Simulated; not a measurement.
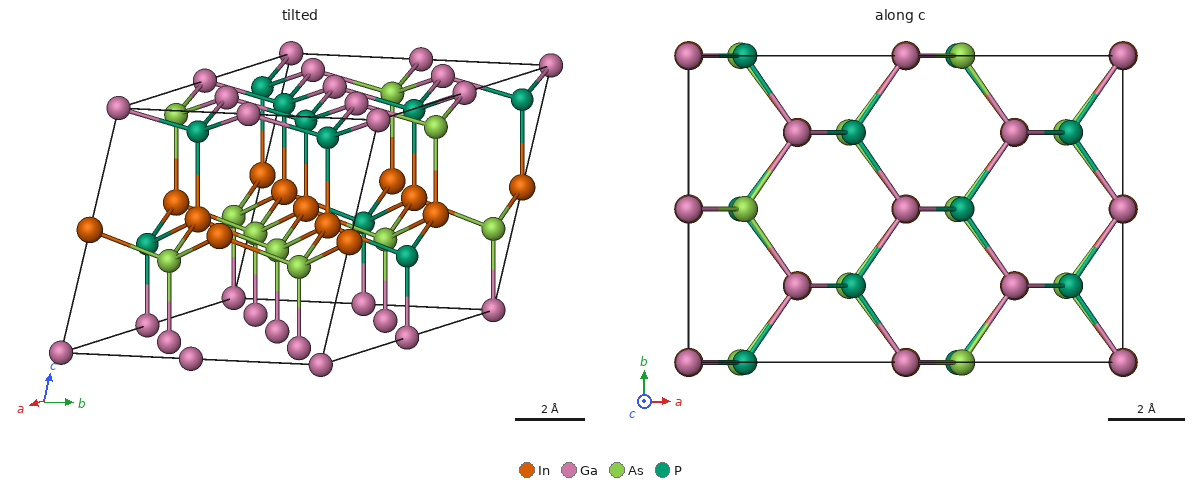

Shown here is a ball-and-stick view of the crystal, taken slightly off an axis and along the c axis. The wireframe shows the conventional unit cell.

Cell: a = 14.119 Å, b = 8.152 Å, c = 8.175 Å, α = 90.00°, β = 125.15°, γ = 90.00°.

The composition is InGaAsP.

What lattice type does the structure have?

Base-centred monoclinic.

What is the topology of the bonding, in broad terms?

The bonds build a three-dimensional framework.

Origin of the cell: a structure listed in the Materials Project, with elements exchanged, so it need not be a known form of the compound. Earlier steps of the study, as a rule a relaxation of our own, may have changed the cell and positions, so they can lie some per cent off the listed ones. It was set up as input for a calculation with the program.
